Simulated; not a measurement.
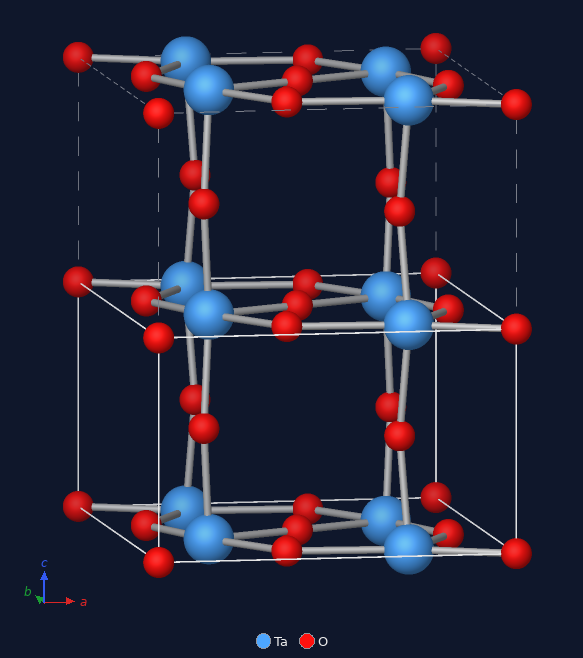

View slightly off an axis, drawn as a ball-and-stick model. The drawing covers 1×1×2 cells, and the solid lines enclose one conventional unit cell.

Caption:

- It has the composition Ta$_{2}$O$_{5}$.
- The symmetry is that of Pbam (No. 55), on a primitive orthorhombic lattice.
- The cell comprises 2 formula units: 4 Ta, 10 O.
- The coordination shell of Ta holds six O. O takes three kinds of site: 4h with two Ta; 2a with two Ta in a linear arrangement; 4g with three Ta. Some metal-metal contacts may not be counted.
- The bonds build a three-dimensional framework.

The initial geometry was a structure listed in the Materials Project. The atoms were relaxed in a fixed cell with the program, DFT r2SCAN, scalar-relativistic, plane waves, PAW.

At this level of theory the run's own cell isn't at rest (stretched, at -8 GPa), so its distances can differ from those at equilibrium, the more so the softer the solid.
